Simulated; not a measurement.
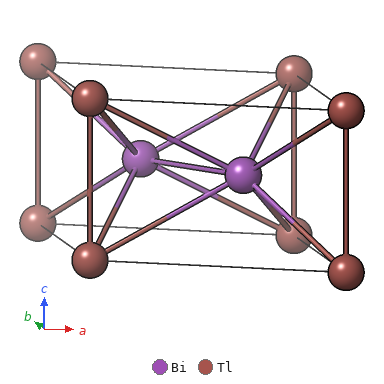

System: TlBi₂, space group P6/mmm (No. 191). The picture shows the conventional cell.

Structure:
```
CELL_PARAMETERS angstrom
5.68215 0.00000 0.00000
-2.84108 4.92089 0.00000
0.00000 0.00000 3.42795
ATOMIC_POSITIONS crystal
Bi 0.66667 0.33333 0.50000
Bi 0.33333 0.66667 0.50000
Tl 0.00000 0.00000 0.00000
```

Input of one of the runs behind the figure:
```
crystal:
  lattice:
    - [5.7197840427, 0.0, 0.0]
    - [-2.8598920214, 4.9534782851, 0.0]
    - [0.0, 0.0, 3.4506552563]
  atoms:
    - { symbol: Bi, position: [0.6666666667, 0.3333333333, 0.5] }
    - { symbol: Bi, position: [0.3333333333, 0.6666666667, 0.5] }
    - { symbol: Tl, position: [0.0, 0.0, 0.0] }
basis:
  ecutwfc: 500
  ecutrho_ratio: 4
kpoints:
  mp_grid: { grid: [8, 8, 10] }
hamiltonian:
  xc: r2scan
scf:
  occupations: { method: gaussian, width: 0.05 }
output:
  forces: true
  stress: true
  eigenvalues: true
relax:
  f_tol: 0.01
  max_steps: 40
  cell: { stress_tol: 0.1, fix: [volume] }
```

Command:
```bash
dft run input.yaml --threads 4 --pin off --max-ram 7168MiB --backend cpu --events-out ev --progress --plain --runs-dir out
```

How it was computed, with an electronic-structure code: plane-wave density functional theory, PAW datasets, Gaussian smearing 0.05 eV: equation of state, the given cell scaled in volume with shape and atoms relaxed at each volume; third-order Birch-Murnaghan fit. Level: r2SCAN, no spin polarisation.

| setting | value |
| --- | --- |
| PAW set | soft_2 |
| wave cutoff | 500 eV |
| k mesh | 8×8×10 |
| symmetry use | detected |

V(given) is 31.95 Å³/atom.

What does the calculation give for the energy above the given cell and pressure against V/V(given)? The V/V(given) takes the values 0.96, 0.98, 1.00, 1.02, 1.04, 1.07.

A third-order Birch–Murnaghan fit gives V0 = 31.95 Å³/atom, B0 = 43.9 GPa and B′ = 5.5. The energy above the given cell is 7.64 meV/atom at V/V(given) 0.96 and 18.55 meV/atom at 1.07; the lowest computed point is at V/V(given) 1.00 (0.00 meV/atom), and no other minimum shows. The pressure falls from 1.999 GPa at V/V(given) 0.96 to −2.475 GPa at 1.07, and changes sign near 1.00. The solid is metallic at every point.

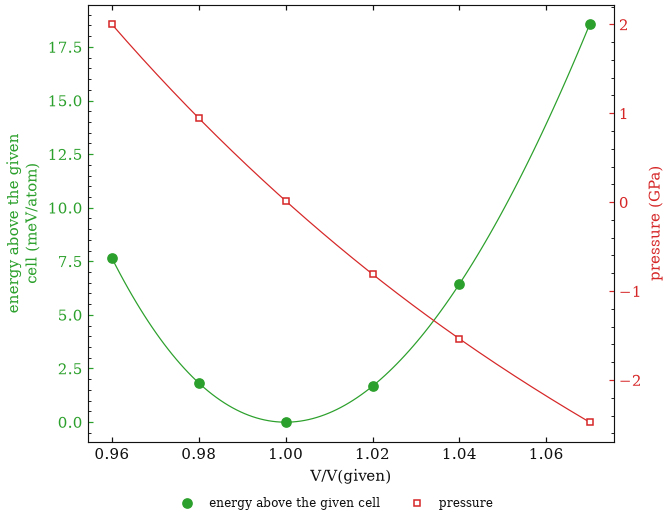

Wall times with 3 atoms in the input, where recorded: r2SCAN fixed-volume relaxation (5 runs), 11 to 16 s each; r2SCAN single point, 27 s. They ran on 4 threads of Arm Neoverse V2. The times give a sense of scale, and aren't a controlled comparison. The hosts were shared, so the times are rough. The program was a development build.
